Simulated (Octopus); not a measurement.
# Sn (Fd-3m) in Octopus: reference runs

How does Sn come out in PBEsol? The cell is run as given.

Program: Octopus 16.4. These are calculated values, not measurements. Logs are shortened: lines on timing, memory, paths and dates and some standing lists are left out, and cuts for length are marked.

### Step 1. Starting point

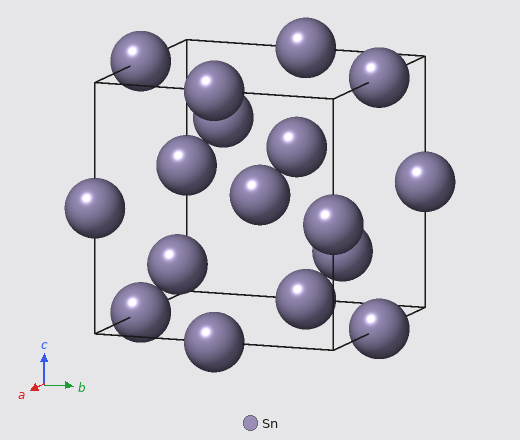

The structure, seen slightly off an axis (tin purple).

This isn't the form of Sn at room conditions, which is tetragonal (white tin).

### Step 2. Single point, PBEsol

File inp:

```
CalculationMode = gs
UnitsOutput = eV_Angstrom
PeriodicDimensions = 3
ExperimentalFeatures = yes
PseudopotentialSet = pseudodojo_pbesol
%LatticeParameters
 1*angstrom | 1*angstrom | 1*angstrom
%
%LatticeVectors
 0 | 3.2333428 | 3.2333428
 3.2333428 | 0 | 3.2333428
 3.2333428 | 3.2333428 | 0
%
%ReducedCoordinates
 "Sn" | 0.75 | 0.75 | 0.75
 "Sn" | 0.5 | 0.5 | 0.5
%
%Spacing
 0.14289491*angstrom | 0.14289491*angstrom | 0.14289491*angstrom
%
DerivativesOrder = 8
%KPointsGrid
 7 | 7 | 7
%
KPointsUseSymmetries = yes
XCFunctional = gga_x_pbe_sol + gga_c_pbe_sol
SmearingFunction = fermi_dirac
Smearing = 0.05*eV
ExtraStates = 6
Eigensolver = chebyshev_filter
ConvRelDens = 3e-7
MaximumIter = 120
%Output
 density | cube
 elf | cube
 potential | cube
%
```

Potentials or basis: pseudodojo_pbesol (PseudoDojo 0.4, PBEsol).

Run with:

```console
$ OMP_NUM_THREADS=1 octopus > out.log
```

out.log:

```text
Running octopus

[... 17 lines left out ...]

****************************** Species *******************************
  Species 'Sn'
    type             : pseudopotential
    file             : 'Sn.upf'
    file format      : UPF2
    valence charge   : 14.0
    atomic number    :  50
    form on file     : kleinman-bylander
    lmax             : 2
    llocal           : -1
    projectors per l : 2
    total projectors : 6
    application form : kleinman-bylander
    orbitals         :  9
    bound orbitals   :  9

**********************************************************************

***************************** Symmetries *****************************
Space group No.  227
International: Fd-3m
Schoenflies: Oh^7
Info: The system has    24 symmorphic symmetries that can be used.
  Index                Rotation matrix                      Fractional translations
    1 :     1   0   0     0   1   0     0   0   1      0.000000    0.000000    0.000000
    2 :     0   1  -1     1   0  -1     0   0  -1      0.000000    0.000000    0.000000
    3 :    -1   0   0    -1   0   1    -1   1   0      0.000000    0.000000    0.000000
    4 :     0  -1   1     0  -1   0     1  -1   0      0.000000    0.000000    0.000000
    5 :     0   1   0     0   0   1     1   0   0      0.000000    0.000000    0.000000
    6 :    -1   0   1    -1   1   0    -1   0   0      0.000000    0.000000    0.000000
[... 16 lines left out ...]
   23 :     1   0   0     0   0   1     0   1   0      0.000000    0.000000    0.000000
   24 :     0  -1   1     1  -1   0     0  -1   0      0.000000    0.000000    0.000000
Info: The system also has    24 nonsymmorphic symmetries (not used for electrons).
    1 :     1   0  -1     1   0   0     1  -1   0      0.250000    0.250000    0.250000
    2 :     0   1   0     0   1  -1    -1   1   0      0.250000    0.250000    0.250000
    3 :     0  -1   0    -1   0   0     0   0  -1      0.250000    0.250000    0.250000
    4 :    -1   0   1     0  -1   1     0   0   1      0.250000    0.250000    0.250000
    5 :    -1   1   0     0   1   0     0   1  -1      0.250000    0.250000    0.250000
    6 :     0   0   1    -1   0   1     0  -1   1      0.250000    0.250000    0.250000
[... 16 lines left out ...]
   23 :     0   0   1     0  -1   1    -1   0   1      0.250000    0.250000    0.250000
   24 :     1  -1   0     1   0   0     1   0  -1      0.250000    0.250000    0.250000
**********************************************************************

Input: [CurvMethod = curv_affine]
Input: [DerivativesStencil = stencil_stargeneral]

****************************** Lattice *******************************
  Lattice Vectors [A]
    0.000000    3.233343    3.233343
    3.233343    0.000000    3.233343
    3.233343    3.233343    0.000000
  Cell volume =            67.6060 [A^3]
  Reciprocal-Lattice Vectors [A^-1]
   -0.971624    0.971624    0.971624
    0.971624   -0.971624    0.971624
    0.971624    0.971624   -0.971624
  Cell angles [degree]
    alpha =   60.000
    beta  =   60.000
    gamma =   60.000
**********************************************************************

Checking if the generated full k-point grid is symmetric

    20 k-points generated from parameters :
 ---------------------------------------------------
    n =    7    7    7

    s1  =  0.50  0.50  0.50

   index |      weight  |             coordinates              |
       1 |     0.002915 |    0.000000    0.000000    0.000000  |
       2 |     0.023324 |    0.142857    0.000000    0.000000  |
       3 |     0.017493 |    0.142857    0.142857    0.000000  |
       4 |     0.034985 |   -0.142857    0.142857    0.000000  |
       5 |     0.069971 |   -0.142857    0.142857    0.142857  |
       6 |     0.023324 |    0.285714    0.000000    0.000000  |
[... 12 lines left out ...]
      19 |     0.017493 |    0.428571    0.428571    0.000000  |
      20 |     0.034985 |   -0.428571    0.428571    0.000000  |

Input: [SmearingFunction = fermi_dirac]
Input: [SymmetrizeDensity = yes]

******************************* States *******************************
Total electronic charge  =       28.000
Number of states         =       20
[... 62 lines left out ...]
      Block       4 contains       4 states:      13 -      16
      Block       5 contains       4 states:      17 -      20
Info: Ground-state allocation done.
Info: Could not find 'restart/gs' directory for restart.
[... 18 lines left out ...]
** Warning:
**   Cannot do LCAO for all states because there are not enough atomic orbitals.
**   Required: 20. Available: 18. 2 orbitals will be randomized.

Info: Unnormalized total charge =     28.004665
Info: Renormalized total charge =     28.000000

** Warning:
**   Symmetrization discrepancy ratio (scalar) =  2.84267E-05

Info: Setting up Hamiltonian.
Info: Performing initial LCAO calculation with     18 orbitals.
Info: Getting Hamiltonian matrix elements.

Eigenvalues [eV]
 #st  Spin   Eigenvalue      Occupation
#k =       1, k = (  0.000000,  0.000000,  0.000000)
   1   --   -17.686623       2.000000
   2   --   -17.686623       2.000000
   3   --   -17.686486       2.000000
   4   --   -17.602351       2.000000
   5   --   -17.602351       2.000000
   6   --   -17.293848       2.000000
[... 10 lines left out ...]
  17   --     6.373788       1.999510
  18   --     6.375047       1.999497
#k =       2, k = (  0.142857,  0.000000,  0.000000)
   1   --   -17.298944       2.000000
   2   --   -17.298636       2.000000
   3   --   -17.136630       2.000000
   4   --   -17.136246       2.000000
   5   --   -16.855857       2.000000
   6   --   -16.739274       2.000000
[... 10 lines left out ...]
  17   --     6.914507       0.151547
  18   --     7.815441       0.000000
[... 18 further k-points ...]
Fermi energy =     6.789447 eV
Generating random wavefunctions for states       19 and above
Orthogonalizing wavefunctions.
Info: Ground-state restart information will be written to 'restart/gs'.
Info: SCF using complex wavefunctions.
Info: Starting SCF iteration.

** Warning:
**   Symmetrization discrepancy ratio (scalar) =  5.23995E-03

*********************** SCF CYCLE ITER #    1 ************************
 etot  = -4.28210689E+03 abs_ev   =  1.26E+02 rel_ev   =  3.53E-01
 ediff =        1.57E+02 abs_dens =  1.18E+00 rel_dens =  4.20E-02
Matrix vector products: 500
Converged eigenvectors: 0

#  State  KPoint  Eigenvalue [eV]  Occupation    Error
      1      17      -17.770053    2.000000   ( 1.0E-03)
      1      16      -17.768776    2.000000   ( 1.5E-03)
      1      11      -17.765093    2.000000   ( 1.7E-03)
      1      13      -17.762866    2.000000   ( 1.4E-03)
      1      20      -17.760348    2.000000   ( 5.6E-04)
      1      18      -17.758652    2.000000   ( 1.5E-03)
      2      17      -17.756740    2.000000   ( 1.7E-03)
      2      18      -17.755853    2.000000   ( 1.9E-03)
[... 23 lines left out ...]
     20      11       14.156607    0.000000   ( 1.4E-01)
     20      13       14.251500    0.000000   ( 1.4E-01)
     20      19       14.326301    0.000000   ( 4.8E-02)
     20       8       14.461215    0.000000   ( 1.2E-01)
     20      18       14.539553    0.000000   ( 1.2E-01)
     20      16       14.841335    0.000000   ( 1.2E-01)
     20      17       14.870461    0.000000   ( 1.2E-01)
     20      20       15.842183    0.000000   ( 1.0E-01)

Density of states:

-%--------------------------------------------------------------------
-%--------------------------------------------------------------------
-%--------------------------------------------------------------------
-%--------------------------------------------------------------------
%%--------------------------------------------------------------------
%%--------------------------------------------------------------------
%%--------------------------------------------------------------------
%%--------------------------------------------------------------------
%%--------------------------------------------------------------------
%%------------------------%-----------%%%%-----%-%-%-%--%%---%----%---
                                            ^

Fermi energy =     3.799390 eV

**********************************************************************

*********************** SCF CYCLE ITER #    2 ************************
 etot  = -4.27939264E+03 abs_ev   =  7.12E-01 rel_ev   =  2.00E-03
 ediff =        9.97E-02 abs_dens =  1.61E-01 rel_dens =  5.75E-03
Matrix vector products: 500
Converged eigenvectors: 0
[... 139 lines left out ...]
*********************** SCF CYCLE ITER #   14 ************************
 etot  = -4.27926487E+03 abs_ev   =  6.23E-05 rel_ev   =  1.75E-07
 ediff =        3.70E-06 abs_dens =  1.34E-06 rel_dens =  4.80E-08
Matrix vector products: 500
Converged eigenvectors: 200

#  State  KPoint  Eigenvalue [eV]  Occupation    Error
      1      17      -17.798417    2.000000   ( 2.0E-08)
      1      16      -17.797215    2.000000   ( 2.2E-08)
      1      11      -17.793393    2.000000   ( 2.3E-08)
      1      13      -17.791278    2.000000   ( 2.1E-08)
      1      20      -17.788537    2.000000   ( 2.1E-08)
      1      18      -17.786841    2.000000   ( 2.1E-08)
      2      17      -17.785371    2.000000   ( 2.2E-08)
      2      18      -17.784464    2.000000   ( 2.3E-08)
[... 23 lines left out ...]
     20      13       12.486731    0.000000   ( 1.2E-02)
     20       8       12.521173    0.000000   ( 1.0E-02)
     20      10       12.560446    0.000000   ( 1.5E-03)
     20      17       12.734535    0.000000   ( 1.2E-02)
     20      18       13.001616    0.000000   ( 1.1E-02)
     20      14       13.026103    0.000000   ( 1.9E-03)
     20      20       13.109448    0.000000   ( 1.8E-02)
     20      19       13.980494    0.000000   ( 6.5E-03)

Density of states:

-%--------------------------------------------------------------------
-%--------------------------------------------------------------------
-%--------------------------------------------------------------------
%%--------------------------------------------------------------------
%%--------------------------------------------------------------------
%%--------------------------------------------------------------------
%%--------------------------------------------------------------------
%%--------------------------------------------------------------------
%%--------------------------------------------------------------------
%%--------------------------%----%------%-%%%-----%-%-%%%%%--%%%-%%---
                                               ^

Fermi energy =     3.906180 eV

**********************************************************************

Info: SCF converged in   14 iterations

** Warning:
**   Some of the states are not fully converged!

Info: Number of matrix-vector products:       7000
Info: Writing output to static/

Info: Finished writing information to 'restart/gs'.

Octopus emitted 19 warnings.
```

Run time: 8.6 min. Hardware: 1 thread of AMD EPYC 7R43 (Zen 3), shared host; peak memory 0.72 GiB.

Results:

| Quantity | Value |
| --- | --- |
| Free energy | -4279.2668 eV |
| Band gap on the k mesh | none (metal or under the smearing width) |

Levels at points of the mesh, in eV from the Fermi level:
```
           k point  band 11  band 12  band 13  band 14  band 15  band 16  band 17  band 18
(0.00, 0.00, 0.00)   -10.64    -0.56     0.15     0.15     0.15     2.22     2.22     2.22
```

The maps below are laid out on the conventional cell.

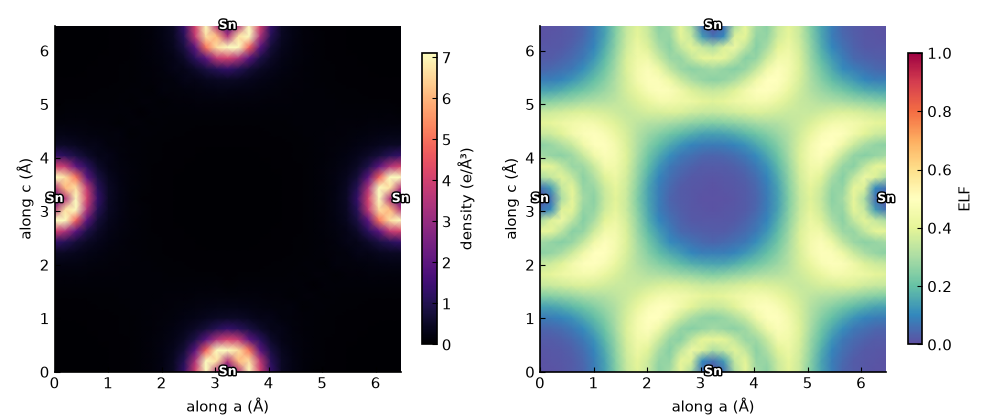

Density (left) and ELF (right) in the ac plane at y = 0.000 (fractional), which holds Sn. Only atoms in the plane are labelled; the density scale stops at 7.11 e/Å³. Both are smooth pseudo-fields of the valence electrons: close to the nuclei they are not physical.

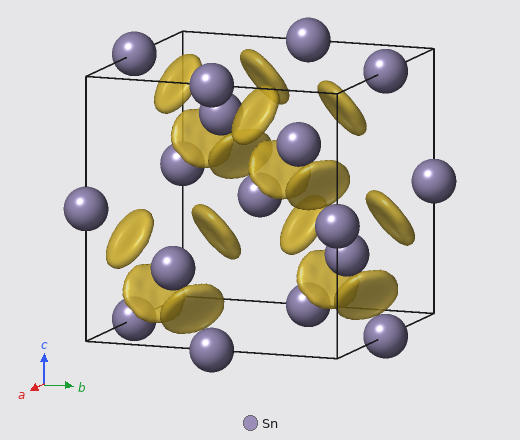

Surface of ELF = 0.55, just under the lower of the main maxima, in one cell; it is cut at the cell's faces.

The highest ELF values outside the cores: 0.63 on the Sn–Sn line, 1.4 Å from Sn; 0.61 between the atoms, 1.5 Å from Sn.
